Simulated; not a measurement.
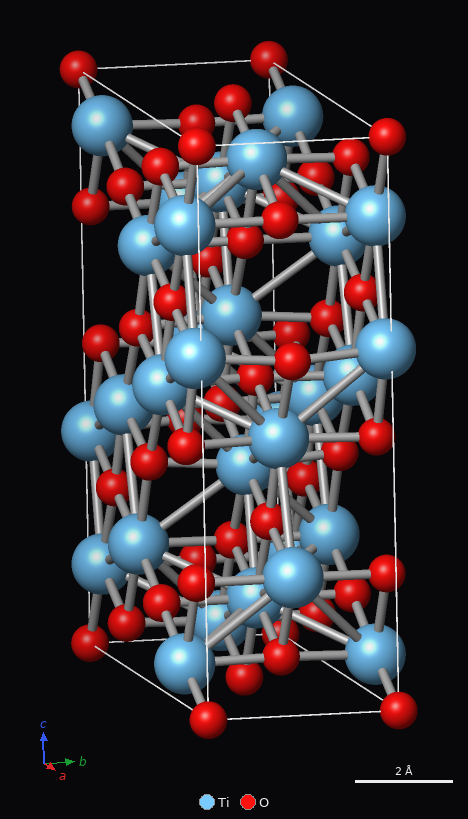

Crystal structure, ball-and-stick style, seen slightly off an axis. Thin lines show the conventional unit cell, with boundary atoms drawn in all their periodic places. Cell: a = 9.167 Å, b = 4.101 Å, c = 11.980 Å, α = 90.00°, β = 94.27°, γ = 90.00°.

The compound is Ti10O13. The atoms follow space group C2/m (No. 12); the Bravais lattice is base-centred monoclinic. The cell holds 46 atoms (20 Ti, 26 O), Z = 2. The coordination, counted out to bonding distance, is Ti 12 to 14 (mean 13.2) and O 4 to 5 (mean 4.6). Some metal-metal contacts may not be counted.

Provenance: a structure listed in the Materials Project. Atoms and cell were optimised with DFT PBEsol, scalar-relativistic, plane waves, PAW.

Timing: the PBEsol cell relaxation behind this (23 atoms in its input) needed 14 min of wall time on 4 threads of Intel Xeon at 2.7 GHz, with a peak memory of 2.6 GiB. The host was shared, and the program was a development build.
